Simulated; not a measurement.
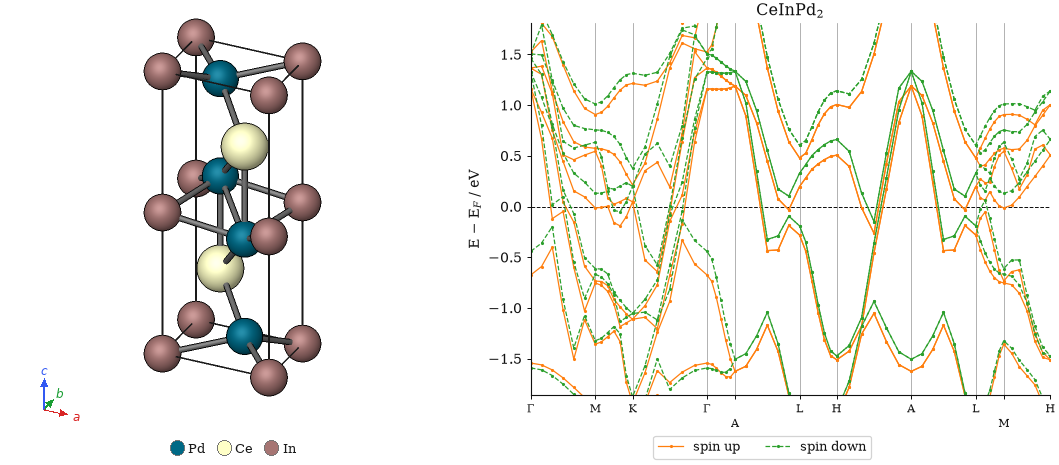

Band structure, beside the structure. Energies are counted from the Fermi level. The path runs straight from each named point to the next. The path has few k points, so lines between them are rough.

System: CeInPd₂, space group P6_3/mmc, 8 atoms in the cell; a = 4.58 Å, b = 4.58 Å, c = 9.10 Å, α = 90.00°, β = 90.00°, γ = 120.00°.

Level of theory: DFT with PBE, PAW plane waves, U = 6.87 eV, J = 0.43 eV on Ce f, spin-polarised, 6×6×3 k mesh, 420 eV cutoff.

Does this material conduct, going by its bands?

Answer. A metal: bands cross the Fermi level along this path.

The run may have settled in a state above the lowest, so this need not be the ground state. The cell is at 9 GPa in this functional.

Timing: the run behind this (8 atoms in its input) took 10 min (wall time) on one thread (processor not recorded). The program was a development build.
